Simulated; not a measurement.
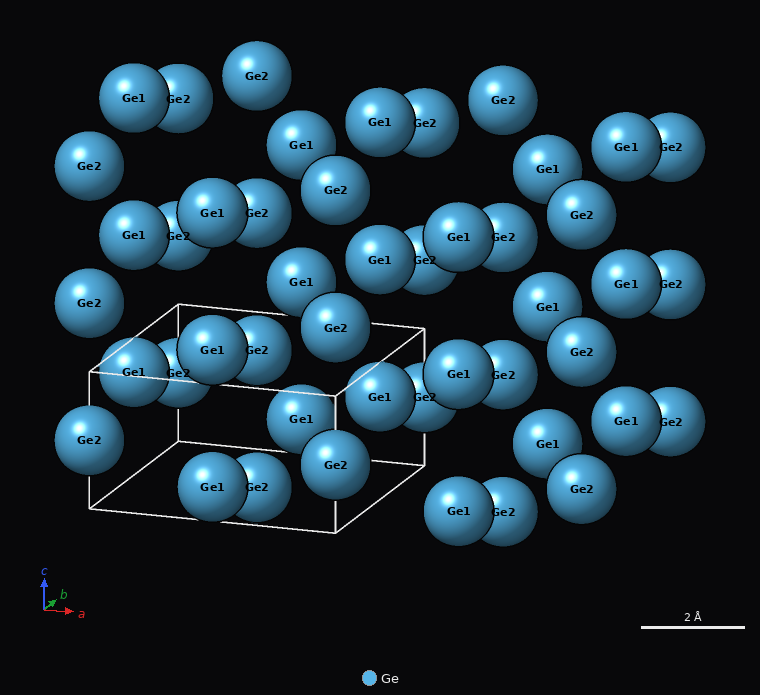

Figure 1. The structure (spheres-only view of the cell 2 times as large as that of the calculation, set on its symmetry axes, repeated 2 × 1 × 3, seen slightly off an axis; atoms are numbered from 1 in the order of the input). An atom can appear more than once, as a periodic image.

## Ge: a changed input and its effect

System: Ge (2 atoms in the cell).
Method of run 1: DFT PBEsol, scalar-relativistic, plane waves, PAW, no spin polarisation.

The structure derives from a Materials Project entry. Text and figures count atoms from 1; the logs count them from 0 in places.

Input file, run 1:
```yaml
crystal:
  lattice:
    - [-2.5630127536, 2.5630127536, 1.3966622747]
    - [2.5630127536, -2.5630127536, 1.3966622747]
    - [2.5630127536, 2.5630127536, -1.3966622747]
  atoms:
    - { symbol: Ge, position: [0.25, 0.75, 0.5] }
    - { symbol: Ge, position: [0.5, 0.5, 0.0] }
basis:
  ecutwfc: 420
kpoints:
  mp_grid: { grid: [26, 26, 26] }
hamiltonian:
  xc: pbesol
scf:
  occupations: { method: gaussian, width: 0.15 }
output:
  forces: true
  stress: true
  eigenvalues: true
  write_density: true
  write_potential: true
  elf: true
  volumetric_format: npy
```

Launched with:
```bash
dft run input.yaml --threads 1 --pin off --max-ram 2560MiB --backend cpu --events-out ev --progress --plain --runs-dir out
```

Hardware: 1 thread of Intel Xeon (Granite Rapids), 32 GiB of memory available, shared host.

Output, shortened to warnings, some set-up lines, iterations and results (run 1):
```
Basis set: ecut = 420 eV, 725 PW (Γ), exchange–correlation on 54×54×54 points (8 copies of the dense FFT grid, shifted against one another)
Symmetry: 16 space group operations
k-points: 1330 of 17576
Initial density: superposition of atomic densities (neutral atoms: chi_scale 0, normalization atom), corrected by the library's trained network
[...]
SCF iter   1: F=—  HF=-8506.668752 eV  |F-HF|=—  |Δ(HF+E_count)|=         —  Δρ=2.31e-3  dr2=1.25e-3  ethr=1.77e-3  ⟨swp⟩=5.0  Hψ=97600  notcnv=0
SCF iter   2: F=—  HF=-8506.667595 eV  |F-HF|=—  |Δ(HF+E_count)|=   1.16e-3  Δρ=1.13e-3  dr2=3.43e-4  ethr=4.48e-6  ⟨swp⟩=2.0  Hψ=52863  notcnv=0
SCF iter   3: F=—  HF=-8506.667599 eV  |F-HF|=—  |Δ(HF+E_count)|=   4.40e-6  Δρ=6.26e-4  dr2=1.19e-4  ethr=1.22e-6  ⟨swp⟩=1.0  Hψ=23781  notcnv=0
SCF iter   4: F=—  HF=-8506.667592 eV  |F-HF|=—  |Δ(HF+E_count)|=   7.24e-6  Δρ=7.83e-5  dr2=1.84e-6  ethr=4.27e-7  ⟨swp⟩=2.1  Hψ=27769  notcnv=0
SCF iter   5: F=—  HF=-8506.667591 eV  |F-HF|=—  |Δ(HF+E_count)|=   4.76e-7  Δρ=1.00e-5  dr2=3.45e-8  ethr=6.56e-9  ⟨swp⟩=2.2  Hψ=32882  notcnv=0
SCF iter   6: F=-8506.667591 eV  HF=-8506.667591 eV  |F-HF|=1.39e-9  |Δ(HF+E_count)|=   8.03e-9  Δρ=2.61e-6  dr2=2.39e-9  ethr=1.23e-10  ⟨swp⟩=5.2  Hψ=117209  notcnv=0
SCF 1 converged in 6 iterations: F = -8506.667591 eV  dr2 = 2.39e-9
SCF converged after 6 iterations
Free energy (F): -8506.667591 eV
Harris-Foulkes:  -8506.667591 eV  (|F-HF|=1.39e-9)
Internal energy: -8506.658688 eV  (E = F + TS)
E sigma→0 (E₀):  -8506.663140 eV
Entropy (-TS):   -0.008903 eV (-4.452 meV/atom)
Fermi energy:    11.179159 eV
--- Per-component energies (eV) ---
  E_band       = -221.650540
  E_kinetic    = 222.504280
  E_local      = -4276.982611  (includes V_loc(G=0)·N_el)
  E_nonlocal   = 836.366143
  E_hartree    = 1872.782933
  E_xc         = -150.610840
  E_vxc        = -130.216540  (∫ρ·V_xc dr)
  E_paw        = -3954.103748  (= ΣΔE_a)
  E_vpaw       = -618.889467  (= ΣTr[D̂ρ^β])
  E_aug_tail   = 0.000575  (compensation charges beyond the density's cutoff)
  E_ewald      = -3058.451293
  E_core_change = 1.835872  (= ΣΔE_core)
  E_smearing   = -0.008903  (= −TS)
  E_closure    = -0.000000  (closes the sum)
  Σ components = -8506.667591   (vs F -8506.667591, Δ=0.00e0)
--- Forces (eV/Å), atoms counted from 1 ---
  atom   1  Ge    -0.00000000     0.00000000     0.00000000
  atom   2  Ge     0.00000000    -0.00000000     0.00000000
  max |Σ_I F_I| component: 1.39e-17 eV/Å
--- Stress (GPa, compression-positive) ---
       -0.113001       0.000000      -0.000000
        0.000000      -0.113001      -0.000000
        0.000000       0.000000       0.245593
  P = ⅓ Tr σ = 0.0065 GPa (0.065 kbar)
```

For run 2 the input was changed thus:
```diff
-  mp_grid: { grid: [26, 26, 26] }
+  mp_grid: { grid: [24, 24, 24] }
-  write_density: true
-  write_potential: true
-  elf: true
-  volumetric_format: npy
```

Predict how the results change.

The free energy of run 2 is 0.16 meV per atom lower, which measures how much it depends on this numerical setting. The number of SCF iterations is the same. The irreducible k-points go from 1330 to 1063. On the same kind of shared host run 2 took about 0.61 times as long.

Output, shortened to warnings, some set-up lines, iterations and results (run 2):
```
Basis set: ecut = 420 eV, 725 PW (Γ), exchange–correlation on 54×54×54 points (8 copies of the dense FFT grid, shifted against one another)
Symmetry: 16 space group operations
k-points: 1063 of 13824
Initial density: superposition of atomic densities (neutral atoms: chi_scale 0, normalization atom), corrected by the library's trained network
[...]
SCF iter   1: F=—  HF=-8506.669077 eV  |F-HF|=—  |Δ(HF+E_count)|=         —  Δρ=2.31e-3  dr2=1.29e-3  ethr=1.77e-3  ⟨swp⟩=5.0  Hψ=78017  notcnv=0
SCF iter   2: F=—  HF=-8506.667911 eV  |F-HF|=—  |Δ(HF+E_count)|=   1.17e-3  Δρ=1.14e-3  dr2=3.57e-4  ethr=4.60e-6  ⟨swp⟩=2.0  Hψ=42252  notcnv=0
SCF iter   3: F=—  HF=-8506.667913 eV  |F-HF|=—  |Δ(HF+E_count)|=   2.06e-6  Δρ=6.32e-4  dr2=1.24e-4  ethr=1.27e-6  ⟨swp⟩=1.0  Hψ=19009  notcnv=0
SCF iter   4: F=—  HF=-8506.667904 eV  |F-HF|=—  |Δ(HF+E_count)|=   8.72e-6  Δρ=7.95e-5  dr2=1.88e-6  ethr=4.44e-7  ⟨swp⟩=2.1  Hψ=22252  notcnv=0
SCF iter   5: F=—  HF=-8506.667902 eV  |F-HF|=—  |Δ(HF+E_count)|=   1.64e-6  Δρ=1.00e-5  dr2=3.49e-8  ethr=6.70e-9  ⟨swp⟩=2.3  Hψ=26700  notcnv=0
SCF iter   6: F=-8506.667902 eV  HF=-8506.667902 eV  |F-HF|=1.42e-9  |Δ(HF+E_count)|=   8.09e-9  Δρ=2.59e-6  dr2=2.35e-9  ethr=1.24e-10  ⟨swp⟩=3.1  Hψ=60949  notcnv=0
SCF 1 converged in 6 iterations: F = -8506.667902 eV  dr2 = 2.35e-9
SCF converged after 6 iterations
Free energy (F): -8506.667902 eV
Harris-Foulkes:  -8506.667902 eV  (|F-HF|=1.42e-9)
Internal energy: -8506.659597 eV  (E = F + TS)
E sigma→0 (E₀):  -8506.663750 eV
Entropy (-TS):   -0.008305 eV (-4.153 meV/atom)
Fermi energy:    11.179254 eV
--- Per-component energies (eV) ---
  E_band       = -221.676301
  E_kinetic    = 222.494812
  E_local      = -4276.959103  (includes V_loc(G=0)·N_el)
  E_nonlocal   = 836.374472
  E_hartree    = 1872.767144
  E_xc         = -150.605238
  E_vxc        = -130.209978  (∫ρ·V_xc dr)
  E_paw        = -3954.116840  (= ΣΔE_a)
  E_vpaw       = -618.912513  (= ΣTr[D̂ρ^β])
  E_aug_tail   = 0.000575  (compensation charges beyond the density's cutoff)
  E_ewald      = -3058.451293
  E_core_change = 1.835872  (= ΣΔE_core)
  E_smearing   = -0.008305  (= −TS)
  E_closure    = -0.000000  (closes the sum)
  Σ components = -8506.667902   (vs F -8506.667902, Δ=0.00e0)
--- Forces (eV/Å), atoms counted from 1 ---
  atom   1  Ge     0.00000000     0.00000000     0.00000000
  atom   2  Ge    -0.00000000     0.00000000     0.00000000
  max |Σ_I F_I| component: 6.94e-18 eV/Å
--- Stress (GPa, compression-positive) ---
       -0.300127       0.000000       0.000000
        0.000000      -0.300127       0.000000
        0.000000      -0.000000       0.484672
  P = ⅓ Tr σ = -0.0385 GPa (-0.385 kbar)
```

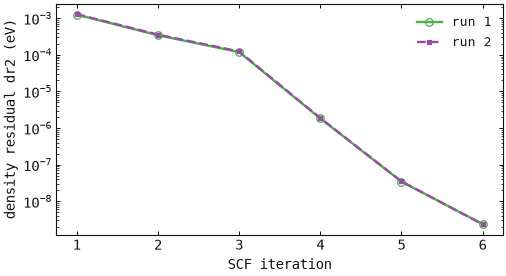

Figure 2. Convergence of the two runs: density residual dr2 against the SCF iteration. Run 1 takes 6 iterations in all, and run 2 takes 6.

The two runs side by side:

| quantity | run 1 | run 2 |
| --- | --- | --- |
| outcome | converged | converged |
| free energy per atom (eV) | −4253.3338 | −4253.3340 |
| energy per atom, smearing taken to zero (eV) | −4253.3316 | −4253.3319 |
| gap on the mesh (eV) | 0.00 | 0.00 |
| pressure (GPa) | 0.01 | −0.04 |
| largest force (eV/Å) | 0.000 | 0.000 |
| SCF iterations | 6 | 6 |
| irreducible k-points | 1330 | 1063 |
| plane waves at Γ | 725 | 725 |
| wall time (shared host) | 29 s | 18 s |
